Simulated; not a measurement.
**BN: band-structure calculation**

The run: band-structure calculation of BN (P6₃/mmc, 4 atoms in the cell). Method and program: DFT, PBEsol, PAW with the program's default frozen-core files, scalar-relativistic, no spin polarisation.

The structure derives from an entry of the Crystallography Open Database. It belongs to a series of runs on one base structure; here: PAW files in place of LAPW. Figures and captions count atoms from 1; the log counts them from 0 in places.

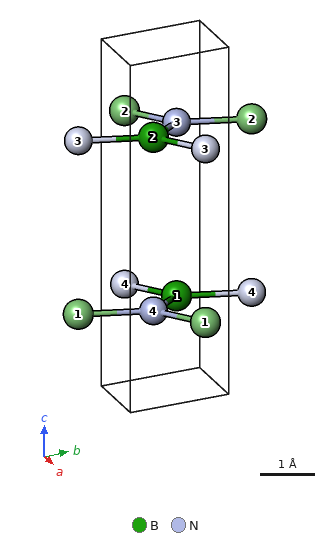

The input geometry (ball-and-stick view of the cell of the calculation, seen slightly off an axis; neighbours outside the cell are drawn fainter; atoms are numbered from 1 in the order of the input). Near neighbours in the crystal (not all of them lie inside the picture): B has 3 N at 1.45 Å; N has 3 B at 1.45 Å.

## Results in brief

- outcome: converged
- space group (tolerance 0.01 Å): P6₃/mmc (194)
- electrons treated: 16
- free energy: −1067.5542 eV
- Fermi energy: 6.779 eV
- gap on the k-point mesh: 4.24 eV
- pressure: 0.43 GPa
- field gradient V_zz (10²¹ V/m²): B 2.79, B 2.79, N −0.11, N −0.11
- largest force (length of the vector): under 0.001 eV/Å
- hardware: 1 thread of Arm Neoverse V2, 24 GiB of memory available, shared host
- wall time: 37 s
- peak memory: 0.32 GiB

## The input
```yaml
crystal:
  lattice:
    - [2.5039917043, 0.0, 0.0]
    - [-1.2519958522, 2.1685204268, 0.0]
    - [0.0, 0.0, 6.6612]
  atoms:
    - { symbol: B, position: [0.3333333333, 0.6666666667, 0.25] }
    - { symbol: B, position: [0.6666666667, 0.3333333333, 0.75] }
    - { symbol: "N", position: [0.3333333333, 0.6666666667, 0.75] }
    - { symbol: "N", position: [0.6666666667, 0.3333333333, 0.25] }
kpoints:
  mp_grid: { grid: [11, 11, 4] }
  band_path:
    path:
      - [0.0, 0.0, 0.0]
      - [0.5, 0.0, 0.0]
      - [0.3333333333, 0.3333333333, 0.0]
      - [0.0, 0.0, 0.0]
      - [0.0, 0.0, 0.5]
      - [0.5, 0.0, 0.5]
      - [0.3333333333, 0.3333333333, 0.5]
      - [0.0, 0.0, 0.5]
      - [0.5, 0.0, 0.5]
    npoints: 14
scf:
  occupations: { method: fermi_dirac, width: 0.02 }
hamiltonian:
  xc: pbesol
  pseudopotentials: { kind: paw }
output:
  forces: true
  stress: true
  eigenvalues: true
  efg: { contact_densities: true }
  populations: true
  bader: true
  dos: { projected: true, de: 0.2, e_range: [-14, 8] }
  write_density: true
  write_potential: true
  elf: true
  volumetric_format: npy
```

Run as:
```bash
dft run input.yaml --threads 1 --pin off --max-ram 6144MiB --backend cpu --events-out ev --progress --plain --runs-dir out
```

## The program's output
```
Engine: dft, aarch64-unknown-linux-gnu
Pseudopotentials: kind: paw
Pseudopotential: B, paw, valence charge 3, recommended cutoff 420 eV (normal), B.paw
Pseudopotential: N, paw, valence charge 5, recommended cutoff 420 eV (normal), N.paw
Functional definition: PBEsol
  exchange = pbesol_x
  correlation = pbesol_c
Crystal: 4 atoms, lattice volume = 36.170 Å³
Basis set: ecut = 420 eV, 713 PW (Γ), exchange–correlation on 36×36×90 points (8 copies of the dense FFT grid, shifted against one another)
Bands: 12, of which v1, the nominal top of the filled ones, is band 8 counted from 1 (7 counted from 0)
Symmetry: 24 space group operations
Space group: P63/mmc (ITA 194), of the structure as read, at distance tolerance 3.3e-5 Å
k-points: 48 of 484
Non-local potential: B, projectors of the file, l = 0: 2, l = 1: 2, l = 2: 1
Non-local potential: N, projectors of the file, l = 0: 2, l = 1: 2, l = 2: 1
PAW form: soft (Blöchl's): semilocal exchange-correlation on the pseudo side does not see the compensation charge
PAW frozen core: B, regenerated for the run's functional, and the local potential with it (the file was generated under x = pbe(κ = 0.804, μ = 0.2195149727645171), c = pbe(β = 0.06672455060314922))
PAW frozen core: N, regenerated for the run's functional, and the local potential with it (the file was generated under x = pbe(κ = 0.804, μ = 0.2195149727645171), c = pbe(β = 0.06672455060314922))
PAW one-centre angular grid: B, 110 points (default); XC on 64 Gauss nodes
PAW one-centre angular grid: N, 110 points (default); XC on 64 Gauss nodes
Initial density: superposition of atomic densities (neutral atoms: chi_scale 0, normalization atom), corrected by the library's trained network
Initial wavefunctions: pseudopotential atomic-orbital guess
Functional: x = pbesol(κ = 0.804, μ = 0.12345679012345678), c = pbesol(β = 0.046)
SCF iter   1: F=—  HF=-1067.560461 eV  |F-HF|=—  |Δ(HF+E_count)|=         —  Δρ=8.62e-3  dr2=2.42e-2  ethr=1.77e-3  ⟨swp⟩=6.4  Hψ=3565  notcnv=0
preconditioner: auto → none  [insulator: Δε(μ)=4.140 eV  Ē_g=15.680 eV  σ=0.020 eV  W_gap=1.00  n_scr=4 (ndim 8)  ℏωp=24.7 eV  f_vac=0.023  D(μ)=0.00/eV (n_scr^D=0)  ε∞_Penn≈3.5]
SCF iter   2: F=—  HF=-1067.554609 eV  |F-HF|=—  |Δ(HF+E_count)|=   5.85e-3  Δρ=3.05e-3  dr2=2.34e-3  ethr=1.51e-4  ⟨swp⟩=2.6  Hψ=1468  notcnv=0
SCF iter   3: F=—  HF=-1067.554064 eV  |F-HF|=—  |Δ(HF+E_count)|=   5.45e-4  Δρ=8.40e-4  dr2=1.61e-4  ethr=1.46e-5  ⟨swp⟩=2.1  Hψ=1060  notcnv=0
SCF iter   4: F=—  HF=-1067.554148 eV  |F-HF|=—  |Δ(HF+E_count)|=   8.37e-5  Δρ=1.35e-4  dr2=2.96e-6  ethr=1.01e-6  ⟨swp⟩=2.8  Hψ=985  notcnv=0
SCF iter   5: F=—  HF=-1067.554152 eV  |F-HF|=—  |Δ(HF+E_count)|=   4.15e-6  Δρ=1.49e-5  dr2=3.75e-8  ethr=1.85e-8  ⟨swp⟩=2.2  Hψ=894  notcnv=0
SCF iter   6: F=-1067.554152 eV  HF=-1067.554152 eV  |F-HF|=1.00e-9  |Δ(HF+E_count)|=   6.36e-8  Δρ=1.13e-6  dr2=2.62e-10  ethr=2.34e-10  ⟨swp⟩=5.3  Hψ=3217  notcnv=0
the search or the solves at the SCF's close seem to have found levels that the self-consistency loop had missed (the run counts 1). By its estimate they hold under 1e-12 electrons; where the run keeps them, the occupations were computed again with them
SCF 1 converged in 6 iterations: F = -1067.554152 eV  dr2 = 2.62e-10
  greatest PAW one-centre occupation: 0.795 electrons in one spin orbital (limit 2), on the N atom at site 3 (counted from 0), in its partial waves of l = 0
NSCF: frozen V_eff on 113 k-points
SCF converged after 6 iterations
Free energy (F): -1067.554152 eV
Harris-Foulkes:  -1067.554152 eV  (|F-HF|=1.00e-9)
Internal energy: -1067.554152 eV  (E = F + TS)
E sigma→0 (E₀):  -1067.554152 eV
Fermi energy:    6.778531 eV
--- Per-component energies (eV) ---
  E_band       = -39.721459
  E_kinetic    = 365.571614
  E_local      = -694.071458  (includes V_loc(G=0)·N_el)
  E_nonlocal   = 116.001832
  E_hartree    = 223.046255
  E_xc         = -182.453236
  E_vxc        = -227.364729  (∫ρ·V_xc dr)
  E_paw        = -397.859689  (= ΣΔE_a)
  E_vpaw       = -45.951619  (= ΣTr[D̂ρ^β])
  E_aug_tail   = 0.000197  (compensation charges beyond the density's cutoff)
  E_ewald      = -497.875287
  E_core_change = 0.085620  (= ΣΔE_core)
  E_smearing   = -0.000000  (= −TS)
  E_closure    = -0.000000  (closes the sum)
  Σ components = -1067.554152   (vs F -1067.554152, Δ=0.00e0)
--- Forces (eV/Å), atoms counted from 1 ---
  atom   1  B      0.00000000    -0.00000000     0.00000000
  atom   2  B     -0.00000000     0.00000000     0.00000000
  atom   3  N      0.00000000    -0.00000000     0.00000000
  atom   4  N     -0.00000000     0.00000000     0.00000000
  max |Σ_I F_I| component: 8.10e-17 eV/Å
--- Stress (GPa, compression-positive) ---
        0.231283      -0.000000       0.000000
       -0.000000       0.231283       0.000000
        0.000000       0.000000       0.834876
  P = ⅓ Tr σ = 0.4325 GPa (4.325 kbar)
--- PAW observables at the nuclei: V_zz in 10²¹ V/m², potentials from the cell's mean, atoms counted from 1 ---
  atom   1  B  V_zz =    +2.794195   η = 0.0000   by run symmetry: allowed
            electrostatic potential = -322.128487 V   contact ρ = 482.117328 e/Å³
  atom   2  B  V_zz =    +2.794195   η = 0.0000   by run symmetry: allowed
            electrostatic potential = -322.128487 V   contact ρ = 482.117328 e/Å³
  atom   3  N  V_zz =    -0.106558   η = 0.0000   by run symmetry: allowed
            electrostatic potential = -511.767479 V   contact ρ = 1401.151197 e/Å³
  atom   4  N  V_zz =    -0.106558   η = 0.0000   by run symmetry: allowed
            electrostatic potential = -511.767479 V   contact ρ = 1401.151197 e/Å³
--- Band table (eV; the first three rows and the last of 48) ---
  k-point 0: bands = ["-13.1287", "-12.8322", "-1.6504", "0.4957", "3.3195", "3.3195", "3.3548", "3.3548", "9.6641", "14.7651", "16.1522", "16.1522"]
  k-point 1: bands = ["-13.0875", "-12.8781", "-1.3898", "0.1050", "3.3249", "3.3249", "3.3503", "3.3503", "10.3699", "13.8616", "16.1701", "16.1701"]
  k-point 2: bands = ["-12.9852", "-12.9852", "-0.7031", "-0.7031", "3.3374", "3.3374", "3.3374", "3.3374", "12.0479", "12.0479", "16.2129", "16.2129"]
  k-point 47: bands = ["-9.3437", "-9.3437", "-3.4809", "-3.4809", "-2.1592", "-2.1592", "4.5085", "4.5085", "9.2705", "9.2705", "16.5356", "16.5356"]
--- Löwdin populations: 4 sites ---
  site symbol       q [e]
     0      B      2.6192
     1      B      2.6192
     2      N      5.3249
     3      N      5.3249
  spilling = 0.006985 (of n_electrons = 16.000000)
--- Bader charges: 4 sites ---
  site symbol  charge [e]  shift [e]
     0      B      2.2176     0.0005
     1      B      2.2176     0.0005
     2      N     -2.2176     0.0005
     3      N     -2.2176     0.0005
  estimated error of the sums over rays = 3.7e-4 e
```

## File bader_charges.tsv
```
# site	symbol	x_ang	y_ang	z_ang	partial_charge_e	electrons	volume_ang3	relative_density_drop	shared_charge_e	partial_wave_shift_e
# quadrature_error_electrons = 3.7e-4
0	B	0.0000	1.4457	1.6653	2.21762	2.78238	2.15	-	2.21762	0.00045
1	B	1.2520	0.7228	4.9959	2.21762	2.78238	2.15	-	2.21762	0.00045
2	N	0.0000	1.4457	4.9959	-2.21762	9.21762	15.93	-	-2.21762	0.00045
3	N	1.2520	0.7228	1.6653	-2.21762	9.21762	15.93	-	-2.21762	0.00045
```

## File dos.tsv
```
# E-E_F[eV]	g_bin_mean(E)[states/eV]	N(E)
# format = dft-dos/2
# fermi_ev = 6.778531
# fermi_mp_grid = 11 11 4
# fermi_mp_shift = 0 0 0
# g_bin_mean(E): the states in a bin one row spacing wide, centred on E, divided by that spacing. States that the method places at a single energy (under output.dos.method: tetrahedron, those of a tetrahedron whose four corners have one energy) are counted whole in the row whose bin holds that energy (on the edge of two bins, in the lower row). The sum of g_bin_mean over a run of rows, times the row spacing, is the number of states from half a spacing under the first of them to half a spacing over the last (a plain sum, not the trapezoid rule).
-14.000000	0.000000e0	4.000000e0
-13.800000	0.000000e0	4.000000e0
-13.600000	0.000000e0	4.000000e0
-13.400000	0.000000e0	4.000000e0
-13.200000	0.000000e0	4.000000e0
-13.000000	0.000000e0	4.000000e0
-12.800000	0.000000e0	4.000000e0
-12.600000	0.000000e0	4.000000e0
-12.400000	0.000000e0	4.000000e0
-12.200000	0.000000e0	4.000000e0
-12.000000	0.000000e0	4.000000e0
-11.800000	0.000000e0	4.000000e0
-11.600000	0.000000e0	4.000000e0
-11.400000	0.000000e0	4.000000e0
-11.200000	0.000000e0	4.000000e0
-11.000000	2.098011e-1	4.000000e0
-10.800000	1.206843e0	4.182463e0
-10.600000	1.331222e0	4.403691e0
-10.400000	1.801475e0	4.724846e0
-10.200000	2.090012e0	5.137937e0
-10.000000	1.100585e0	5.448052e0
-9.800000	9.520817e-1	5.644771e0
-9.600000	8.875833e-1	5.828890e0
-9.400000	6.507887e-1	5.983243e0
-9.200000	6.130195e-1	6.107891e0
-9.000000	8.321839e-1	6.228451e0
-8.800000	9.940682e-1	6.435324e0
-8.600000	9.515988e-1	6.630471e0
-8.400000	9.294682e-1	6.816226e0
-8.200000	1.028574e0	7.009779e0
-8.000000	1.128952e0	7.226812e0
-7.800000	1.232725e0	7.461407e0
-7.600000	1.406432e0	7.724612e0
-7.400000	1.547446e0	8.021375e0
-7.200000	1.641395e0	8.342704e0
-7.000000	1.625020e0	8.670943e0
-6.800000	1.551322e0	8.996026e0
-6.600000	2.002171e0	9.319237e0
-6.400000	2.609884e0	9.795300e0
-6.200000	2.570957e0	1.033877e1
-6.000000	1.942525e0	1.080134e1
-5.800000	1.153031e0	1.109146e1
-5.600000	1.120013e0	1.130207e1
-5.400000	1.722470e0	1.157223e1
-5.200000	1.972761e0	1.198326e1
-5.000000	1.628129e0	1.232424e1
-4.800000	1.641649e0	1.265078e1
-4.600000	1.586820e0	1.297695e1
-4.400000	1.505225e0	1.328245e1
-4.200000	1.484461e0	1.358268e1
-4.000000	1.532376e0	1.388576e1
-3.800000	1.549108e0	1.418540e1
-3.600000	1.477948e0	1.450685e1
-3.400000	1.130210e0	1.475452e1
-3.200000	1.142798e0	1.498447e1
-3.000000	1.146742e0	1.521085e1
-2.800000	1.180021e0	1.544375e1
-2.600000	9.799971e-1	1.566787e1
-2.400000	7.712176e-1	1.584017e1
-2.200000	4.368900e-1	1.596934e1
-2.000000	0.000000e0	1.600000e1
-1.800000	0.000000e0	1.600000e1
-1.600000	0.000000e0	1.600000e1
-1.400000	0.000000e0	1.600000e1
-1.200000	0.000000e0	1.600000e1
-1.000000	0.000000e0	1.600000e1
-0.800000	0.000000e0	1.600000e1
-0.600000	0.000000e0	1.600000e1
-0.400000	0.000000e0	1.600000e1
-0.200000	0.000000e0	1.600000e1
0.000000	0.000000e0	1.600000e1
0.200000	0.000000e0	1.600000e1
0.400000	0.000000e0	1.600000e1
0.600000	0.000000e0	1.600000e1
0.800000	0.000000e0	1.600000e1
1.000000	0.000000e0	1.600000e1
1.200000	0.000000e0	1.600000e1
1.400000	0.000000e0	1.600000e1
1.600000	0.000000e0	1.600000e1
1.800000	0.000000e0	1.600000e1
2.000000	0.000000e0	1.600000e1
2.200000	1.644555e-1	1.600381e1
2.400000	5.631567e-1	1.607322e1
2.600000	1.385542e0	1.629315e1
2.800000	1.202274e0	1.654653e1
3.000000	1.102395e0	1.677267e1
3.200000	1.180576e0	1.699916e1
3.400000	1.151206e0	1.724085e1
3.600000	1.028188e0	1.745582e1
3.800000	9.385014e-1	1.765159e1
4.000000	8.612104e-1	1.783046e1
4.200000	8.360587e-1	1.799944e1
4.400000	8.284662e-1	1.816552e1
4.600000	8.507774e-1	1.833254e1
4.800000	9.482063e-1	1.850884e1
5.000000	1.161161e0	1.872039e1
5.200000	1.007431e0	1.894914e1
5.400000	7.533440e-1	1.912143e1
5.600000	6.323380e-1	1.925792e1
5.800000	5.666813e-1	1.937693e1
6.000000	5.360239e-1	1.948712e1
6.200000	5.243923e-1	1.959144e1
6.400000	5.599939e-1	1.969947e1
6.600000	6.033496e-1	1.981548e1
6.800000	6.858099e-1	1.994346e1
7.000000	7.096561e-1	2.008390e1
7.200000	8.413478e-1	2.023792e1
7.400000	8.954453e-1	2.041374e1
7.600000	9.065628e-1	2.059377e1
7.800000	1.118373e0	2.078643e1
8.000000	1.334683e0	2.103956e1
```

## File rho_z.tsv
```
# z_ang	rho[e/angstrom^3]
# format = dft-planar-average/11
# lattice	2.503991704	0.000000000	0.000000000
# lattice	-1.251995852	2.168520427	0.000000000
# lattice	0.000000000	0.000000000	6.661200000
# sites	4
# site	5	-0.000000000	1.445680285	1.665300000
# site	5	1.251995852	0.722840142	4.995900000
# site	7	-0.000000000	1.445680285	4.995900000
# site	7	1.251995852	0.722840142	1.665300000
0.000000	3.061570e-2
0.148027	3.432205e-2
0.296053	4.657485e-2
0.444080	7.074642e-2
0.592107	1.128728e-1
0.740133	1.820024e-1
0.888160	2.918611e-1
1.036187	4.587561e-1
1.184213	6.911068e-1
1.332240	9.549357e-1
1.480267	1.168722e0
1.628293	1.268540e0
1.776320	1.234887e0
1.924347	1.073251e0
2.072373	8.236860e-1
2.220400	5.673807e-1
2.368427	3.671967e-1
2.516453	2.308299e-1
2.664480	1.433175e-1
2.812507	8.908993e-2
2.960533	5.685508e-2
3.108560	3.922743e-2
3.256587	3.152286e-2
3.404613	3.152286e-2
3.552640	3.922743e-2
3.700667	5.685508e-2
3.848693	8.908993e-2
3.996720	1.433175e-1
4.144747	2.308299e-1
4.292773	3.671967e-1
4.440800	5.673807e-1
4.588827	8.236860e-1
4.736853	1.073251e0
4.884880	1.234887e0
5.032907	1.268540e0
5.180933	1.168722e0
5.328960	9.549357e-1
5.476987	6.911068e-1
5.625013	4.587561e-1
5.773040	2.918611e-1
5.921067	1.820024e-1
6.069093	1.128728e-1
6.217120	7.074642e-2
6.365147	4.657485e-2
6.513173	3.432205e-2
```

## File v_z.tsv
```
# z_ang	v_es[eV]	v_tot[eV]
# format = dft-planar-average/11
# xc	pbesol
# density_cutoff_ev	1680
# datasets	B=:simpson_from_first_knot:soft:shift=-132863	N=:simpson_from_first_knot:soft:shift=-194789
# lattice	2.503991704	0.000000000	0.000000000
# lattice	-1.251995852	2.168520427	0.000000000
# lattice	0.000000000	0.000000000	6.661200000
# sites	4
# site	5	-0.000000000	1.445680285	1.665300000
# site	5	1.251995852	0.722840142	4.995900000
# site	7	-0.000000000	1.445680285	4.995900000
# site	7	1.251995852	0.722840142	1.665300000
0.000000	1.017488e1	4.506289e0
0.148027	1.010609e1	5.008979e0
0.296053	9.912393e0	4.435484e0
0.444080	9.515700e0	2.963266e0
0.592107	8.846173e0	1.110178e0
0.740133	7.709220e0	-1.333891e0
0.888160	5.937205e0	-4.542074e0
1.036187	2.353016e0	-9.630541e0
1.184213	-3.629552e0	-1.706578e1
1.332240	-1.047100e1	-2.514675e1
1.480267	-1.601310e1	-3.162172e1
1.628293	-1.864727e1	-3.464374e1
1.776320	-1.775439e1	-3.363534e1
1.924347	-1.352709e1	-2.871434e1
2.072373	-7.081095e0	-2.117838e1
2.220400	-3.988434e-1	-1.311371e1
2.368427	4.462479e0	-6.782381e0
2.516453	6.948839e0	-2.778214e0
2.664480	8.337332e0	-6.030276e-2
2.812507	9.229355e0	2.129199e0
2.960533	9.740676e0	3.709746e0
3.108560	1.002959e1	4.954951e0
3.256587	1.015594e1	4.701788e0
3.404613	1.015594e1	4.701788e0
3.552640	1.002959e1	4.954951e0
3.700667	9.740676e0	3.709746e0
3.848693	9.229355e0	2.129199e0
3.996720	8.337332e0	-6.030276e-2
4.144747	6.948839e0	-2.778214e0
4.292773	4.462479e0	-6.782381e0
4.440800	-3.988434e-1	-1.311371e1
4.588827	-7.081095e0	-2.117838e1
4.736853	-1.352709e1	-2.871434e1
4.884880	-1.775439e1	-3.363534e1
5.032907	-1.864727e1	-3.464374e1
5.180933	-1.601310e1	-3.162172e1
5.328960	-1.047100e1	-2.514675e1
5.476987	-3.629552e0	-1.706578e1
5.625013	2.353016e0	-9.630541e0
5.773040	5.937205e0	-4.542074e0
5.921067	7.709220e0	-1.333891e0
6.069093	8.846173e0	1.110178e0
6.217120	9.515700e0	2.963266e0
6.365147	9.912393e0	4.435484e0
6.513173	1.010609e1	5.008979e0
```

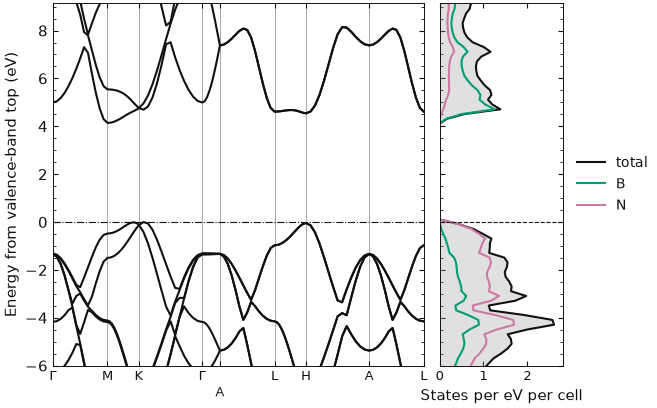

Band structure along Γ–M–K–Γ–A–L–H–A–L and density of states (projected on Löwdin-orthogonalised atomic shells), with energies from the valence-band top. There is a gap of 4.14 eV on this path, indirect, from between K and Γ to M.

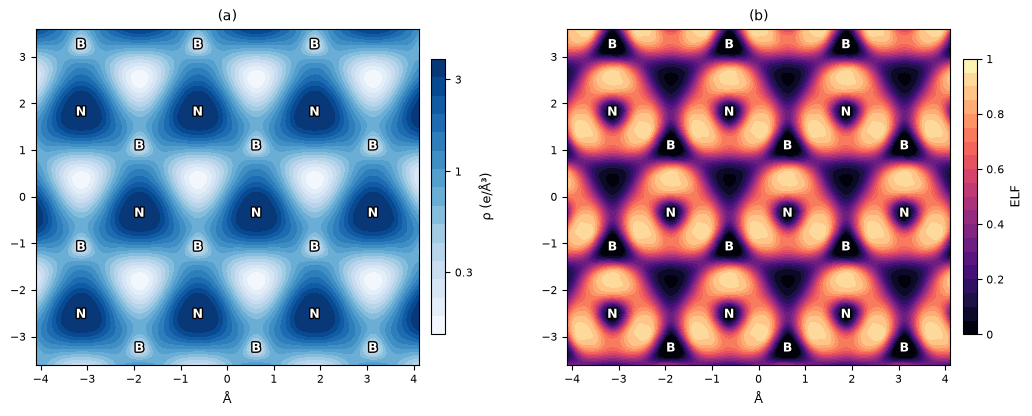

(a) valence pseudo-density; (b) electron localisation function on the (001) plane of the conventional cell. Atoms in the plane: B and N. Away from the nuclei the density in this plane falls to 0.14 e/Å³ at its lowest. In a PAW calculation such maps are meaningful between the atoms, not at the nuclei.
